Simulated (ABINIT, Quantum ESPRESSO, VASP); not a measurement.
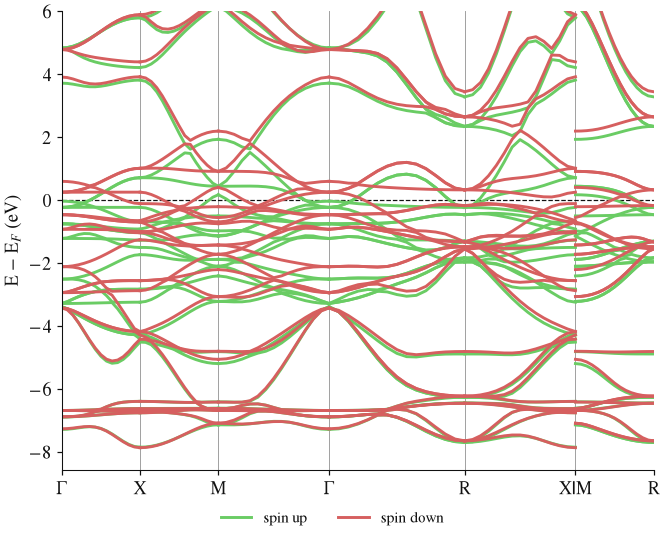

Band structure. Energies are counted from the Fermi level.

> Which system does the plot belong to?
A. cubic antiperovskite-type ZnCo$_{3}$C, space group Pm-3m (No. 221), 5 atoms in the cell (cubic a = 3.727 Å); PBEsol
B. antifluorite-type Li$_{2}$O, space group Fm-3m (No. 225), 3 atoms in the primitive cell (cubic a = 4.654 Å); rPW86PBE
C. wurtzite InP, space group P6_3mc, 4 atoms in the cell (a = 4.168 Å, c = 6.840 Å (hexagonal axes)); r2SCAN
D. AlGaP$_{2}$, space group P-4m2 (No. 115), 4 atoms in the cell (a = 3.865 Å, c = 5.456 Å (tetragonal axes)); TB-mBJ

A. A metal: bands cross the Fermi level along this path. At X the nearest levels lie 0.11 eV below and 0.25 eV above the Fermi level. A simple cubic lattice: the path Γ–X–M–Γ–R–X|M–R runs through the special points of its Brillouin zone.

Level of theory: PBEsol with D4 dispersion, VASP PAW PBE potentials, release 64 (Zn_sv_GW, Co_sv_GW, C_GW), collinear spin, ferromagnetic start, no spin-orbit coupling, 7×7×7 k mesh, 600 eV cutoff, Gaussian smearing of 0.05 eV; code VASP 6.6.1.

The run ends ferromagnetic, with 1.08 μB a cell. The PAW data sets were made with another functional. The magnetic state is the one that this start led to; another may lie lower. The cell comes from a database of computed structures, and whether it is the stable form of this composition wasn't checked. Bands are joined in order of energy, so crossings between the computed points show as kinks or gaps.

Wall times: r2SCAN band structure in Quantum ESPRESSO (4 atoms), 13 min on 2 MPI ranks. Time covers all that its run computed. The hosts were shared with other jobs.
